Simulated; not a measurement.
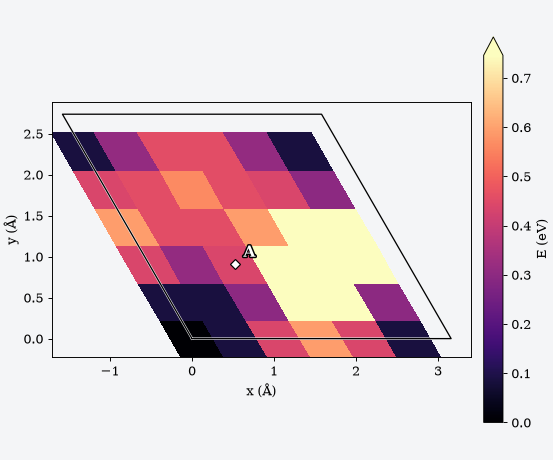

C on a two-dimensional sheet of WS₂ (12 atoms of substrate and one adsorbate in a 2 × 2 cell). C is moved over the surface cell; relaxed at each place: the height of the adsorbate's atoms; substrate rigid; the origin of the map has the adsorbate above S9. Places are given modulo a cell vector. The map is drawn in real space over the plane of the surface. The scan uses a 6 × 6 grid; 10 points were computed and 26 follow by symmetry. Places are given in fractions of the 1 × 1 surface cell. Energies: eV, counted from the lowest grid point. Energies and slopes of some neighbouring points disagree (a jump in structure or state, or too coarse a mesh). The magnetic moment jumps between some neighbouring points. Level of theory: DFT PBE+D3(BJ), scalar-relativistic, plane waves, PAW. Settings: cutoff 420 eV, k-mesh 6×6×1, gaussian smearing 0.05 eV, spin-polarised.

The picture shows one coloured cell a grid point, the outline of one cell of the plane, one colour for all values above the top of the scale, the point A.

Which way does the force act at A, and how strong is it?

A, at (2/6, 2/6) of the cell vectors, is not a stationary point. The computed force is 1.1 eV/Å in the plane, pointing down and left in the picture (components −0.5 and −0.9 eV/Å).

PAW datasets: the set soft_1.

The run behind this (13 atoms in its input) took 52 min on 4 threads of Arm Neoverse N1. Command: `dft run input.yaml --threads 4 --pin off --max-ram 12288MiB --backend cpu --events-out ev --progress --plain --runs-dir out`. The host was shared, so the time is rough. The program was a development build.
